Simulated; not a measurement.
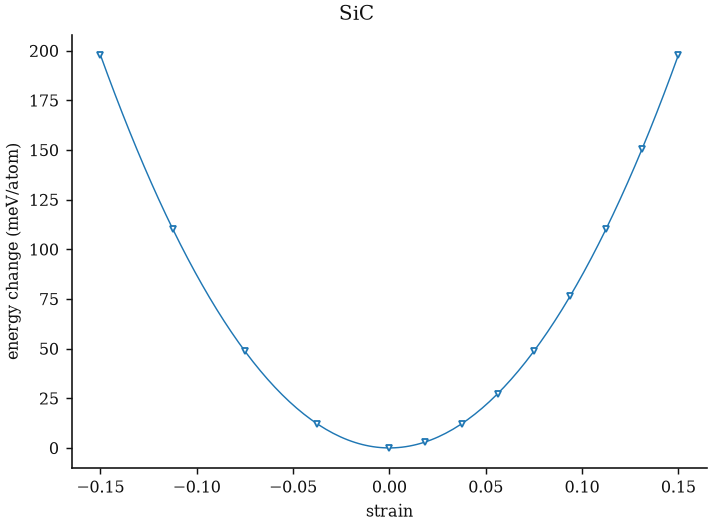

The picture above shows the energy change against strain for SiC, space group F-43m (No. 216).

Structure:
```yaml
crystal:
  lattice:
    - [0.00000, 2.18986, 2.18986]
    - [2.18986, 0.00000, 2.18986]
    - [2.18986, 2.18986, 0.00000]
  atoms:
    - { symbol: Si, position: [0.00000, 0.00000, 0.00000] }
    - { symbol: C, position: [0.75000, 0.75000, 0.75000] }
```

Computed with an electronic-structure code: homogeneous strain of a crystal along one Voigt pattern with engineering shear, fractional coordinates fixed, by plane-wave density functional theory with PAW datasets, free energies less that of the undisturbed cell, pressure positive in compression; scalar-relativistic. Level: PBE, no spin polarisation.

wave cutoff 420 eV; k mesh 10×10×10; occupations Gaussian; smearing width 0.05 eV; k shift (0, 0, 0) (mesh steps); start relaxed; strain pattern (0, 0, 0, 1, 0, 0) (xx yy zz yz xz xy with engineering shear).

The points at strain −0.1125, −0.0375, 0.075 and 0.15 follow from computed ones by symmetry.

From this curve and the settings, what does the calculation give for the tensile stress summed over the strain pattern, pressure and gap on the k mesh at the same points?

The tensile stress summed over the strain pattern rises from −40.5 GPa at strain −0.1500 to 40.5 GPa at 0.1500, and changes sign near 0.000. The pressure goes from 6.343 GPa at strain −0.1500 to 6.343 GPa at 0.1500, not monotonically, with a low of 0.003 GPa at 0.0000. The gap on the k mesh stays open and runs from 0.229 eV at strain −0.1500 to 0.229 eV at 0.1500, with its largest value, 1.373 eV, at 0.0000.

```
 strain  tensile stress summed over the strain pattern (GPa)  pressure (GPa)  gap on the k mesh (eV)
-0.1500                                                -40.5           6.343                   0.229
-0.1125                                                -30.0           3.545                   0.616
-0.0750                                                -19.8           1.570                   0.952
-0.0375                                                 -9.9           0.393                   1.213
 0.0000                                                  0.0           0.003                   1.373
 0.0187                                                  4.9           0.099                   1.307
 0.0375                                                  9.9           0.393                   1.213
 0.0562                                                 14.8           0.880                   1.094
 0.0750                                                 19.8           1.570                   0.952
 0.0937                                                 24.9           2.453                   0.792
 0.1125                                                 30.0           3.545                   0.616
 0.1312                                                 35.2           4.836                   0.429
 0.1500                                                 40.5           6.343                   0.229
```

Run times: 9 of the runs behind this (PBE single point; inputs of 2 atoms) took 0.98 to 4 s of wall time each (median 2.7 s), on one thread of Arm Neoverse V2. Launch command: `dft run input.yaml --threads 1 --pin off --max-ram 2560MiB --backend cpu --events-out ev --progress --plain --runs-dir out`. The hosts were shared with other jobs. The program was a development build.
